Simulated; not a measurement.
```yaml
crystal:
  lattice:
    - [6.57250, 0.00000, 0.00000]
    - [0.00000, 6.57250, 0.00000]
    - [0.00000, 0.00000, 5.96320]
  atoms:
    - { symbol: Hf, position: [0.00000, 0.00000, 0.00000] }
    - { symbol: Hf, position: [0.50000, 0.50000, 0.50000] }
    - { symbol: Hf, position: [0.00000, 0.50000, 0.25000] }
    - { symbol: Hf, position: [0.50000, 0.00000, 0.75000] }
    - { symbol: Si, position: [0.00000, 0.00000, 0.50000] }
    - { symbol: Si, position: [0.50000, 0.50000, 0.00000] }
    - { symbol: Si, position: [0.50000, 0.00000, 0.25000] }
    - { symbol: Si, position: [0.00000, 0.50000, 0.75000] }
    - { symbol: O, position: [0.31550, 0.50000, 0.18020] }
    - { symbol: O, position: [0.81550, 0.00000, 0.68020] }
    - { symbol: O, position: [0.00000, 0.31550, 0.93020] }
    - { symbol: O, position: [0.50000, 0.81550, 0.43020] }
    - { symbol: O, position: [0.18450, 0.00000, 0.68020] }
    - { symbol: O, position: [0.68450, 0.50000, 0.18020] }
    - { symbol: O, position: [0.50000, 0.18450, 0.43020] }
    - { symbol: O, position: [0.00000, 0.68450, 0.93020] }
    - { symbol: O, position: [0.31550, 0.00000, 0.06980] }
    - { symbol: O, position: [0.81550, 0.50000, 0.56980] }
    - { symbol: O, position: [0.00000, 0.18450, 0.31980] }
    - { symbol: O, position: [0.50000, 0.68450, 0.81980] }
    - { symbol: O, position: [0.68450, 0.00000, 0.06980] }
    - { symbol: O, position: [0.18450, 0.50000, 0.56980] }
    - { symbol: O, position: [0.00000, 0.81550, 0.31980] }
    - { symbol: O, position: [0.50000, 0.31550, 0.81980] }
```

Space group I4₁/amd; computed pressure about 12 GPa in this cell.

Level of theory: Kohn-Sham DFT of a periodic cell, BLYP, built-in PAW.

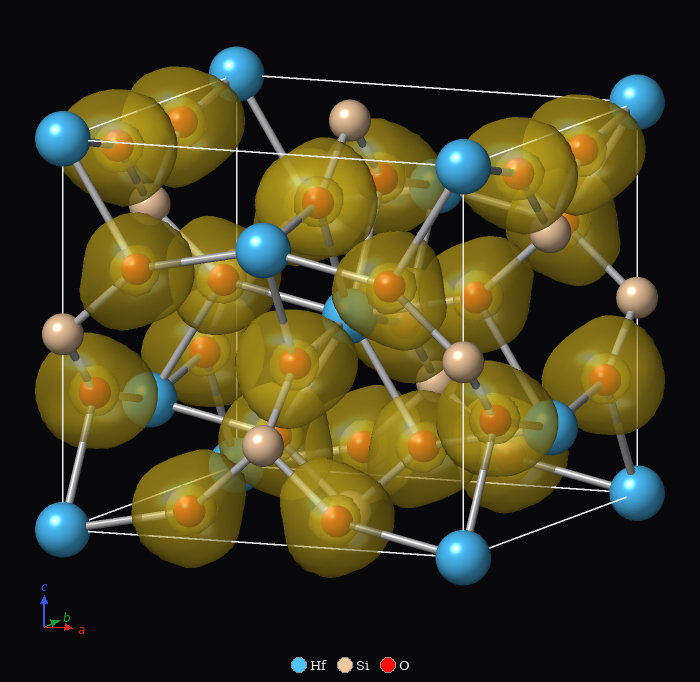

HfSiO4. Isosurface of the ELF at 0.7 (yellow), seen slightly off an axis. Core shells and regions of very low density are left out. Sticks mark near contacts.

Core electrons are frozen (PAW), and the valence fields are smoothed inside the atomic spheres.

Q: Identify the bonds, lone pairs and shells in this picture.

A: At this value the surface marks out 16 regions on O in which the atom's valence shell and bonds are merged, counted in one cell of 24 atoms. Any copies at cell faces, edges or corners count once. Along the contacts the grid gives the following. Si–O (1.62 Å): the ELF peaks at about 0.85 between the atoms, as expected for a short, strongly polar bond. Hf–O (2.11 Å): the ELF peaks at about 0.85 in the valence shell of O, 0.6 Å from its nucleus, and drops to about 0.15 between the two atoms: no shared electron pair shows on this line.

Run time: the BLYP band structure behind this (12 atoms in its input) took 12 s of wall time on 4 threads of Arm Neoverse V2, with a peak memory of 0.92 GiB. Command: `dft run input.yaml --threads 4 --pin off --max-ram 11264MiB --backend cpu --events-out ev --progress --plain --runs-dir out`. The host was shared, so the time is rough. The program was a development build.
